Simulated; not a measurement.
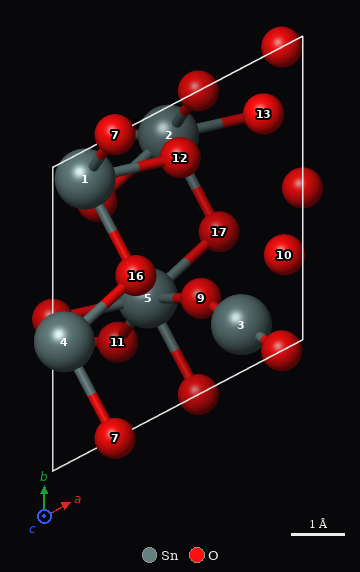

This is the input geometry for a relaxation of a defect cell of composition Sn$_{5}$O$_{12}$ (cell charge −4) (started half-way along a vacancy jump, in the symmetry of that start). The picture is a ball-and-stick view of the cell of the calculation, reduced to other axes (origin shifted), seen along the c axis. Lengths and directions refer to the drawn axes.

The calculation used an electronic-structure code, DFT PBEsol, scalar-relativistic, plane waves, PAW.

Input
```yaml
crystal:
  lattice:
    - [-4.0115334437, -4.0115334437, 0.0]
    - [-2.0057667219, -2.0057667219, 5.1240738106]
    - [-8.0230668874, 4.0115334437, 0.0]
  atoms:
    - { symbol: Sn, position: [0.75, 0.5, 0.5] }
    - { symbol: Sn, position: [0.4166666667, 0.5, 0.1666666667] }
    - { symbol: Sn, position: [0.875, -0.25, 0.75] }
    - { symbol: Sn, position: [0.3333333333, 0.0, 0.3333333333] }
    - { symbol: Sn, position: [1.0, 0.0, 0.0] }
    - { symbol: O, position: [0.8695866651, 0.594160003, 0.6666666667] }
    - { symbol: O, position: [0.5362533318, 0.594160003, 0.3333333333] }
    - { symbol: O, position: [0.2029199985, 0.594160003, 1.0] }
    - { symbol: O, position: [0.8804133349, 0.905839997, 0.8333333333] }
    - { symbol: O, position: [0.5470800015, 0.905839997, 0.5] }
    - { symbol: O, position: [0.2137466682, 0.905839997, 0.1666666667] }
    - { symbol: O, position: [0.4637466682, 0.405839997, 0.6666666667] }
    - { symbol: O, position: [0.1304133349, 0.405839997, 0.3333333333] }
    - { symbol: O, position: [0.7970800015, 0.405839997, 0.0] }
    - { symbol: O, position: [0.2862533318, 0.094160003, 0.8333333333] }
    - { symbol: O, position: [0.9529199985, 0.094160003, 0.5] }
    - { symbol: O, position: [0.6195866651, 0.094160003, 0.1666666667] }
total_charge: -4
basis:
  ecutwfc: 420
kpoints:
  mp_grid: { grid: [6, 6, 6] }
hamiltonian:
  xc: pbesol
scf:
  occupations: { method: gaussian, width: 0.05 }
output:
  forces: true
  stress: true
  eigenvalues: true
relax:
  adjacent_minimum: "off"
  f_tol: 0.02
  max_steps: 60
  escape_saddle: false
```

Command:
```bash
dft run input.yaml --threads 4 --pin off --max-ram 9216MiB --backend cpu --events-out ev --progress --plain --runs-dir out
```

Where does the relaxation end?

Answer. The largest moves, 0.93 Å, are those of O12 and O15. O15 goes roughly along [−1 −2 0]. Largest moves by element: O 0.93 Å, Sn 0.45 Å. The cell doesn't change. Among the contacts that change: Sn3–O12 2.853 → 2.036 Å, Sn3–O6 1.282 → 1.922 Å, Sn1–O13 2.063 → 2.423 Å, Sn2–O11 2.080 → 2.249 Å. New near contacts form: Sn3–O12 (2.85 → 2.04 Å), Sn3–O15 (2.85 → 2.04 Å). Bond angles that change, for instance: O14–Sn5–O15 76.5° → 104.1°, Sn1–O6–Sn3 155.0° → 128.6°, O15–Sn5–O17 152.9° → 173.5°. After 10 accepted moves (12 points after the start) the energy has fallen by 35.468 eV per cell of the calculation. The largest force component goes from 73 to 0.0058 eV/Å. The line search rejected the trial step at point 6 of the run, counted from 0. 1 step only repeated the SCF at the same geometry.

Step by step:

```tsv
step	E − E(0), meV/atom	largest force component, eV/Å	note
0	0.00	72.9441	
1	-1316.39	21.3888	
2	-1726.03	9.7222	
3	-1943.11	3.8386	
4	-2032.10	1.0346	
5	-2069.57	0.6407	
6	-2059.01	1.1793	rejected
7	-2082.10	0.3667	
8	-2085.92	0.0619	
9	-2086.09	0.1672	
10	-2086.27	0.0647	
11	-2086.35	0.0058	
12	-2086.35	0.0058	same geometry, SCF repeated
```

The end point in the same view:

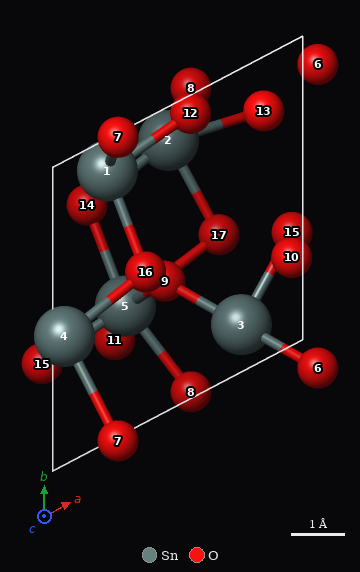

Limits of the set-up: the periodic images lie only 5.7 Å apart, so the values are limited by the cell's size; the cell is charged, on a uniform background, and energies carry no finite-size correction.

The PBEsol relaxation behind this (17 atoms in its input) took 5.1 min (wall time) on 4 threads of Intel Xeon 6975P-C (Granite Rapids), with a peak memory of 2.1 GiB. The host was shared, so the time is rough. The program was a development build.
